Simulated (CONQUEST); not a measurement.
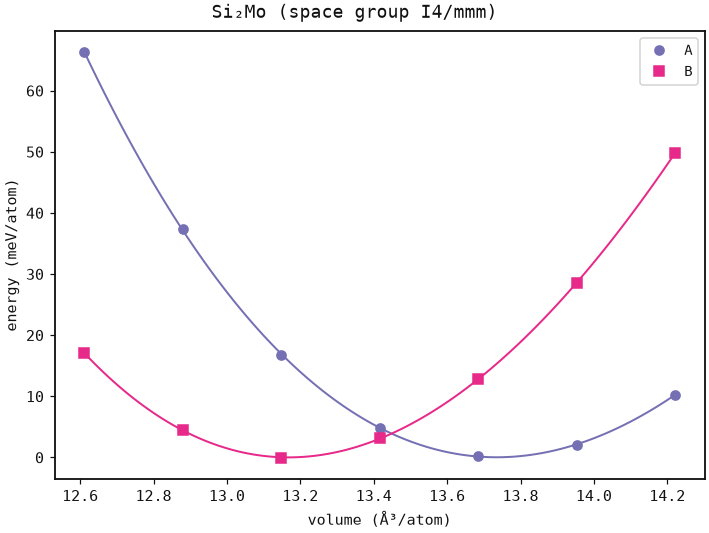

The figure shows the energy against volume, with one curve for each functional, for Si₂Mo (space group I4/mmm). The labels are replaced by letters. In alphabetical order the cases are: LDA; PBE.

Calculation (CONQUEST 1.3): DFT in numerical atomic orbitals with pseudopotentials, no spin polarisation; energies at scaled volumes of the given cell, shape and fractions fixed, counted from the fit's minimum, third-order Birch-Murnaghan fit. All runs: no spin polarisation.

occupations Fermi–Dirac; smearing width 0.05 eV.

Question: Which letter stands for which functional?

Answer: A: PBE; B: LDA.

Limits of the calculation: the atomic fractions, and in a volume scan the shape, are frozen while scaling, which makes layered, chain and framework solids too stiff.

Wall time of the runs: LDA equation of state, 10 min; PBE equation of state, 14 min. They ran on one thread of Intel Xeon Platinum 8488C (Sapphire Rapids). This isn't a like-for-like benchmark. The hosts were shared with other jobs.
